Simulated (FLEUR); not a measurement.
# FeNi (Tetrataenite) (P4/mmm) in FLEUR: single point with PBE

Aim: the single point of FeNi (Tetrataenite) with PBE.

All numbers are computed with FLEUR MaX-R8.1 (later development tree); they aren't measurements. Logs are shortened: lines on timing, memory, paths and dates and some standing lists are left out, and cuts for length are marked.

## (1) Starting point

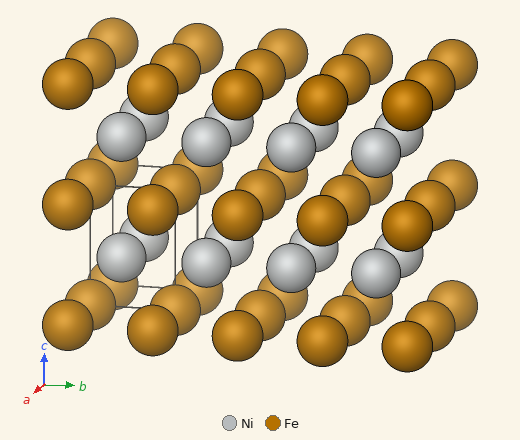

The structure, seen slightly off an axis (nickel light grey, iron orange).

## (2) Single point, PBE, collinear spin, ferromagnetic start

The input, inp.xml:

```xml
<?xml version="1.0" encoding="UTF-8" standalone="no"?>
<fleurInput fleurInputVersion="0.39">
   <comment>
      FeNi                                                                                                
   </comment>
   <calculationSetup>
      <cutoffs Kmax="4.56" Gmax="14.1" GmaxXC="14.1" numbands="0"/>
      <scfLoop itmax="60" minDistance="0.00001" maxIterBroyd="15" imix="Anderson" alpha="0.05" precondParam="0.0" spinf="2.0" sdNocoIR="T"/>
      <coreElectrons ctail="T" frcor="F" kcrel="0" coretail_lmax="0"/>
      <xcFunctional name="pbe" relativisticCorrections="F"/>
      <magnetism jspins="2"/>
      <soc l_soc="F" theta="0.0" phi="0.0" spav="F"/>
      <expertModes spex="0" secvar="F"/>
      <geometryOptimization l_f="T" forcealpha="1.0" forcemix="BFGS" epsdisp="0.0005" epsforce="0.0002"/>
      <ldaU l_linMix="F" mixParam="0.05" spinf="1.0"/>
   </calculationSetup>
   <cell>
      <bzIntegration valenceElectrons="34.0" mode="hist" fermiSmearingEnergy="0.00183747">
         <kPointListSelection listName="default-1"/>
         <!-- k-points included here -->
         <xi:include xmlns:xi="http://www.w3.org/2001/XInclude" href="kpts.xml"> </xi:include>
      </bzIntegration>
      <!-- symmetry operations included here -->
      <xi:include xmlns:xi="http://www.w3.org/2001/XInclude" href="sym.xml"> </xi:include>
      <bulkLattice scale="1.0">
         <bravaisMatrix>
            <row-1>    4.7866762736117998     0.0000000000000000     0.0000000000000000</row-1>
            <row-2>    0.0000000000000000     4.7866762736117998     0.0000000000000000</row-2>
            <row-3>    0.0000000000000000     0.0000000000000000     6.7689989783171995</row-3>
         </bravaisMatrix>
      </bulkLattice>
   </cell>
   <atomSpecies>
      <species name="Nickel (Ni1.001" element="Ni" atomicNumber="28">
         <mtSphere radius="2.15" gridPoints="735" logIncrement="0.017"/>
         <atomicCutoffs lmax="9" lnonsphr="7"/>
         <electronConfig flipSpins="F">
            <coreConfig>(1s1/2) (2s1/2) (2p1/2) (2p3/2)</coreConfig>
            <valenceConfig>(3s1/2) (3p1/2) (3p3/2) (4s1/2) (3d3/2) (3d5/2)</valenceConfig>
            <stateOccupation state="(3d3/2)" spinUp="1.6" spinDown="1.6"/>
            <stateOccupation state="(3d5/2)" spinUp="2.9005" spinDown="1.8995"/>
         </electronConfig>
         <energyParameters s="4" p="4" d="3" f="4"/>
         <lo type="SCLO" l="0" n="3" eDeriv="0"/>
         <lo type="SCLO" l="1" n="3" eDeriv="0"/>
         <lo type="SCLO" l="1" n="3" eDeriv="1"/>
         <lo type="SCLO" l="2" n="3" eDeriv="2"/>
         <lo type="SCLO" l="3" n="4" eDeriv="2"/>
      </species>
      <species name="Iron (Fe) 3.000" element="Fe" atomicNumber="26">
         <mtSphere radius="2.15" gridPoints="735" logIncrement="0.017"/>
         <atomicCutoffs lmax="9" lnonsphr="7"/>
         <electronConfig flipSpins="F">
            <coreConfig>(1s1/2) (2s1/2) (2p1/2) (2p3/2)</coreConfig>
            <valenceConfig>(3s1/2) (3p1/2) (3p3/2) (4s1/2) (3d3/2) (3d5/2)</valenceConfig>
            <stateOccupation state="(3d3/2)" spinUp="1.5" spinDown="0.9"/>
            <stateOccupation state="(3d5/2)" spinUp="3.0" spinDown="0.6"/>
         </electronConfig>
         <energyParameters s="4" p="4" d="3" f="4"/>
         <lo type="SCLO" l="0" n="3" eDeriv="0"/>
         <lo type="SCLO" l="1" n="3" eDeriv="0"/>
         <lo type="SCLO" l="1" n="3" eDeriv="1"/>
         <lo type="SCLO" l="2" n="3" eDeriv="2"/>
         <lo type="SCLO" l="3" n="4" eDeriv="2"/>
      </species>
   </atomSpecies>
   <atomGroups>
      <atomGroup species="Nickel (Ni1.001">
         <relPos label="                   1">1.000/2.000 1.000/2.000 1.000/2.000</relPos>
         <force calculate="T" relaxXYZ="TTT"/>
      </atomGroup>
      <atomGroup species="Iron (Fe) 3.000">
         <relPos label="                   2">.0000000000 .0000000000 .0000000000</relPos>
         <force calculate="T" relaxXYZ="TTT"/>
      </atomGroup>
   </atomGroups>
   <output dos="F" band="F" slice="F">
      <checks vchk="F" cdinf="F"/>
      <bandDOS minEnergy="-.5*Htr" maxEnergy="0.5*Htr" sigma="0.015" storeEVData="T"/>
      <vacuumDOS vacdos="F" integ="F" star="F" nstars="0" locx1="0.0" locy1="0.0" locx2="0.0" locy2="0.0" nstm="0" tworkf="0.0"/>
      <unfoldingBand unfoldBand="F" supercellX="1" supercellY="1" supercellZ="1"/>
      <plotting iplot="0" polar="F">
         <plot TwoD="T" vec1="  1.0  0.0  0.0" vec2="  0.0  1.0  0.0" vec3="  0.0  0.0  1.0" zero="  0.0  0.0  0.0" file="plot"/>
      </plotting>
      <chargeDensitySlicing numkpt="0" minEigenval="0.0" maxEigenval="0.0" nnne="0" pallst="F"/>
      <specialOutput eonly="F"/>
      <moessbauerParams electricFieldGradient="T" isomerShift="T" coreHyperfine="T" valenceHyperfine="T"/>
      <magneticCircularDichroism mcd="F" energyLo="-10.0" energyUp="0.0"/>
   </output>
  <!-- We include the file relax.xml here to enable relaxations (see documentation) -->
  <xi:include xmlns:xi="http://www.w3.org/2001/XInclude" href="relax.xml"> <xi:fallback/> </xi:include>
</fleurInput>
```

The input, crystal.txt:

```
FeNi
&input cartesian=F /
2.5330000000  0.0000000000  0.0000000000
0.0000000000  2.5330000000  0.0000000000
0.0000000000  0.0000000000  3.5820000000
1.8897261246
1.0 1.0 1.0

2
28 0.5000000000  0.5000000000  0.5000000000 : 1.001
26 0.0000000000  0.0000000000  0.0000000000 : 3.000

&kpt div1=10 div2=10 div3=8 gamma=T /
```

Potentials or basis: all-electron, FLAPW.

Command:

```bash
inpgen -f crystal.txt -profile fastHighL
# inp.xml edited to the form shown
fleur_MPI
```

What it wrote:

```text
Welcome to FLEUR        (www.flapw.de)
      MaX-Release 8.1          (www.max-centre.eu)

 ========== k-point set info ==========
 Selected k-point list: default-1
 k-point list type: mesh
 10 x 10 x 8
 Number of k points: 105

 ------------Calculation Setup---------------------------
 Number of MPI-tasks      :            1
 Number of PE/node        :            1
 Number of OMP-threads    :            1
 Most efficient MPI parallelization for:
           1           3           5           7          15          21          35         105
 Additional eigenvalue parallelization possible
 Number of basis functions:          330
 Approximate size of matrices (H+S) per k-point:         0.002 GB
 --------------------------------------------------------
 Iteration:     1   Distance:      18.13189248 me/bohr^3
 Iteration:     2   Distance:       8.91582784 me/bohr^3
 Iteration:     3   Distance:       7.50650853 me/bohr^3
 Iteration:     4   Distance:       5.50972955 me/bohr^3
 Iteration:     5   Distance:       4.38726177 me/bohr^3
 Iteration:     6   Distance:       0.99237714 me/bohr^3
 Iteration:     7   Distance:       0.80204064 me/bohr^3
 Iteration:     8   Distance:       0.26623311 me/bohr^3
 Iteration:     9   Distance:       0.25425754 me/bohr^3
 Iteration:    10   Distance:       0.08382954 me/bohr^3
 Iteration:    11   Distance:       0.06662354 me/bohr^3
 Iteration:    12   Distance:       0.03594309 me/bohr^3
 Iteration:    13   Distance:       0.04371140 me/bohr^3
 Iteration:    14   Distance:       0.01039321 me/bohr^3
 Iteration:    15   Distance:       0.00204547 me/bohr^3
 Iteration:    16   Distance:       0.00189023 me/bohr^3
 Iteration:    17   Distance:       0.00166850 me/bohr^3
 Iteration:    18   Distance:       0.00069443 me/bohr^3
 Iteration:    19   Distance:       0.00028412 me/bohr^3
 Iteration:    20   Distance:       0.00005363 me/bohr^3
 Iteration:    21   Distance:       0.00002712 me/bohr^3
 Iteration:    22   Distance:       0.00002327 me/bohr^3
 Iteration:    23   Distance:       0.00000438 me/bohr^3

 ********************************************************************
 Run finished successfully
 Stop message:
   Structural relaxation: Done
 ********************************************************************
```

Wall time 6.1 min (1 thread of Arm Neoverse V1, shared host); peak memory 0.09 GiB.

What came out:

* Free energy: -76018.9884 eV
* Band gap on the k mesh: none (metal or under the smearing width)
* Net moment: 3.31 μB per cell
* Site moments: Ni +0.70; Fe +2.71 μB
* Valence electrons inside the program's atomic spheres: Ni 16.75; Fe 14.43 (radii Ni 2.15, Fe 2.15 bohr)

Levels at points of the mesh, in eV from the Fermi level:
Spin up:
| k point | band 17 | band 18 | band 19 | band 20 | band 21 | band 22 |
| --- | --- | --- | --- | --- | --- | --- |
| (0.00, 0.00, 0.00) | -0.72 | -0.50 | -0.50 | 2.27 | 9.00 | 14.15 |
| (0.00, 0.00, 0.50) | -1.62 | -1.62 | -1.19 | -1.02 | 18.36 | 18.36 |
| (0.00, 0.50, 0.00) | -1.51 | -1.44 | 0.64 | 1.17 | 11.16 | 11.19 |
| (0.00, 0.50, 0.50) | -0.66 | -0.65 | -0.41 | -0.34 | 5.42 | 5.91 |
| (0.50, 0.50, 0.00) | -0.50 | -0.21 | 2.30 | 2.30 | 8.80 | 9.20 |
| (0.50, 0.50, 0.50) | -0.73 | -0.21 | 7.52 | 7.52 | 7.55 | 7.55 |
Spin down:
| k point | band 12 | band 13 | band 14 | band 15 | band 16 | band 17 | band 18 | band 19 | band 20 | band 21 |
| --- | --- | --- | --- | --- | --- | --- | --- | --- | --- | --- |
| (0.00, 0.00, 0.00) | -1.31 | -1.31 | -0.86 | -0.46 | 0.40 | 1.66 | 1.66 | 2.08 | 2.36 | 10.04 |
| (0.00, 0.00, 0.50) | -1.61 | -1.31 | -0.93 | -0.93 | -0.40 | 0.32 | 0.88 | 0.88 | 2.01 | 18.55 |
| (0.00, 0.50, 0.00) | -2.11 | -1.42 | -1.18 | -0.90 | -0.73 | 0.84 | 1.22 | 1.48 | 3.42 | 11.71 |
| (0.00, 0.50, 0.50) | -1.51 | -1.23 | -0.52 | -0.44 | -0.27 | 0.57 | 1.47 | 1.62 | 1.85 | 6.56 |
| (0.50, 0.50, 0.00) | -3.23 | 0.39 | 0.69 | 1.41 | 1.41 | 1.75 | 2.35 | 2.35 | 2.39 | 9.84 |
| (0.50, 0.50, 0.50) | -2.42 | -1.52 | -1.52 | -0.73 | 0.39 | 1.25 | 2.39 | 8.06 | 8.06 | 8.17 |

Core levels (eV from the Fermi level):
| atom | levels |
| --- | --- |
| 1 Ni | 1s1/2 -8202.6, 2s1/2 -974.0, 2p1/2 -848.5, 2p3/2 -831.0 |
| 2 Fe | 1s1/2 -6990.4, 2s1/2 -813.1, 2p1/2 -700.1, 2p3/2 -687.6 |

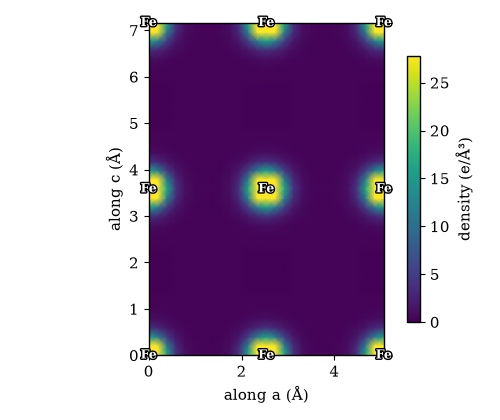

Electron density as the program wrote it (all-electron density) in the ac plane at y = 0.000 (fractional), which holds Fe.
